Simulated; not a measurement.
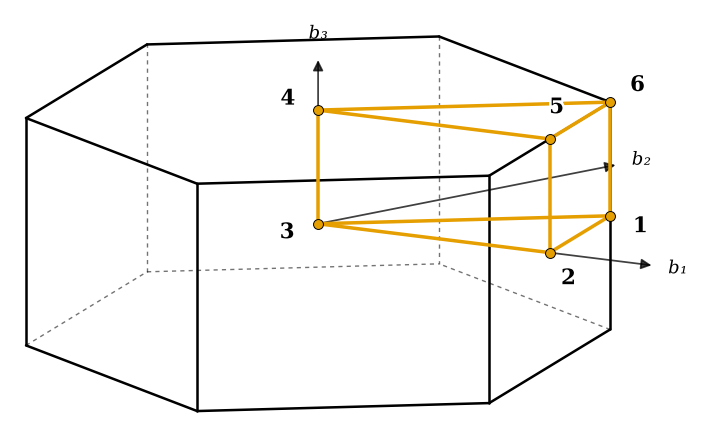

For TaO₂, coordinates from a relaxation with the program, DFT, PBE, PAW with the program's default frozen-core files, scalar-relativistic; the starting structure was generated, so it need not be a known form of this composition: the first Brillouin zone of a primitive hexagonal lattice (hP; extended symbol hP2) is drawn with its special points numbered. Symmetry computed with spglib at a tolerance of 0.002 Å; standard conventional cell.

a = 3.044 Å, b = 3.044 Å, c = 5.666 Å, α = 90.00°, β = 90.00°, γ = 120.00°.

Labels and path follow the convention of Hinuma et al. (2017), as computed by seekpath; the arrows show the directions of the reciprocal primitive vectors b₁, b₂, b₃, in which coordinates are given.

Give the label and coordinates of each numbered point.

Answer.
| no. | label | coordinates |
| --- | --- | --- |
| 1 | K | (1/3, 1/3, 0) |
| 2 | M | (1/2, 0, 0) |
| 3 | Γ | (0, 0, 0) |
| 4 | A | (0, 0, 1/2) |
| 5 | L | (1/2, 0, 1/2) |
| 6 | H | (1/3, 1/3, 1/2) |

Run time: the run behind this (3 atoms in its input) needed 2.6 min of wall time on one thread of Intel Xeon Platinum 8488C (Sapphire Rapids). The host was shared with other jobs. The program was a development build.
